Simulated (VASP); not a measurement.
InTe (space group Fm-3m, No. 225). Coordinates: the end point of a relaxation with VASP, VASP Kohn-Sham DFT of a periodic cell, HF, VASP PAW PBE potentials, recommended.

```
Te In
1.0
     6.23804    0.00000    0.00000
     0.00000    6.23804    0.00000
     0.00000    0.00000    6.23804
Te In
4 4
Direct
  0.50000 0.00000 0.00000
  0.50000 0.50000 0.50000
  0.00000 0.00000 0.50000
  0.00000 0.50000 0.00000
  0.00000 0.00000 0.00000
  0.00000 0.50000 0.50000
  0.50000 0.00000 0.50000
  0.50000 0.50000 0.00000
```

Describe the stacking along [111], with columns A (0, 0), B (1/3, 2/3), C (2/3, 1/3) of the hexagonal mesh spanned by (a − b)/2 and (b − c)/2.

In(A) – Te(C) – In(B) – Te(A) – In(C) – Te(B) (six layers in 10.80 Å).

Te layers alone: CAB, the cubic close-packed type.

In: three octahedral sites, counted in one hexagonal cell.

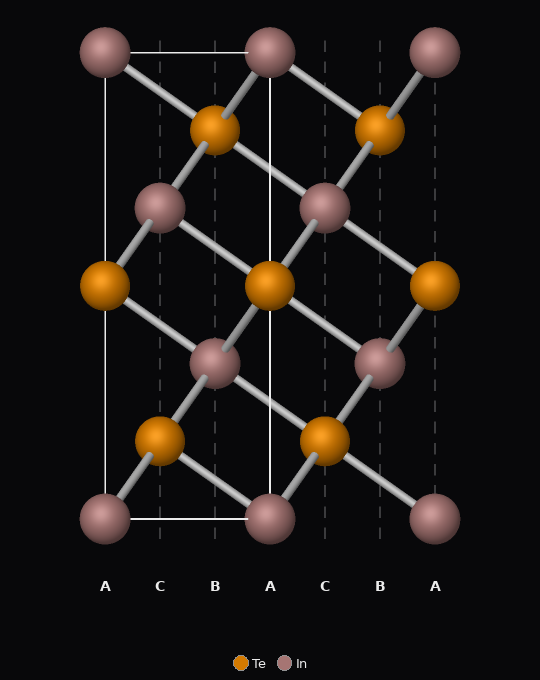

Projection along an edge of the hexagonal mesh, stacking direction [111] upwards. The dashed lines mark the three columns A (0, 0), B (1/3, 2/3) and C (2/3, 1/3). The box is the hexagonal cell of the face-centred cubic lattice. The sequence starts with the first layer at or above the cell's origin.

The HF cell relaxation behind this (2 atoms in its input) took 16 min of wall time on one MPI rank of Intel Xeon Platinum 8488C (Sapphire Rapids). Command: `mpirun -np 1 vasp_std > vasp.out`. The host was shared with other jobs.
